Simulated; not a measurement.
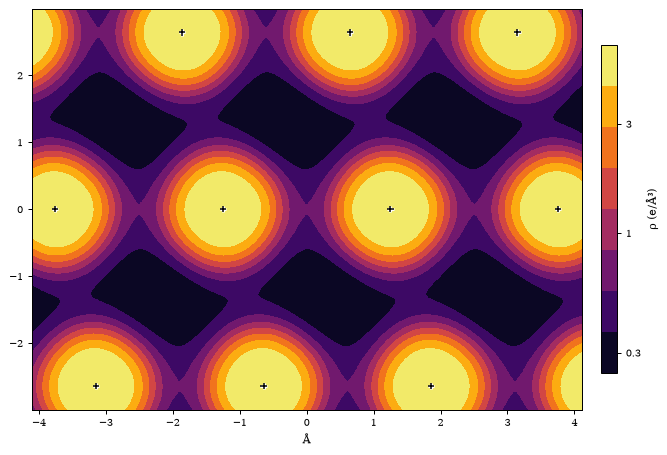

The valence electron density on a plane through atoms (crosses mark nuclei in the plane).

The calculation used DFT LDA, scalar-relativistic, plane waves, PAW.

Candidates:
A. AlCu3, a = 5.70 Å, b = 5.70 Å, c = 5.70 Å, α = 90.00°, β = 90.00°, γ = 90.00°. Space group Fm-3m; a cell that goes back to a database of computed crystals (as listed there, or changed since), not necessarily the ambient phase; computed without spin polarisation.
B. Mo, a = 2.50 Å, b = 2.71 Å, c = 2.73 Å, α = 111.23°, β = 109.69°, γ = 102.96°. Space group P-1; computed pressure about 5 GPa in this cell; computed without spin polarisation.

**Which candidate gave the map?**

Candidate B: Mo on the (001) plane of the conventional cell, which holds Mo. Mo–Mo (2.50 Å): ρ at the midpoint is about 0.56 e/Å³. Mo–Mo (2.71 Å): ρ at the midpoint is about 0.38 e/Å³.

Of two timed runs behind this, the shorter took 9.7 s of wall time and the longer 17 s, on 1 to 2 threads of Intel Xeon 6975P-C (Granite Rapids) or Intel Xeon Platinum 8488C (Sapphire Rapids). The hosts were shared, and the program was a development build.
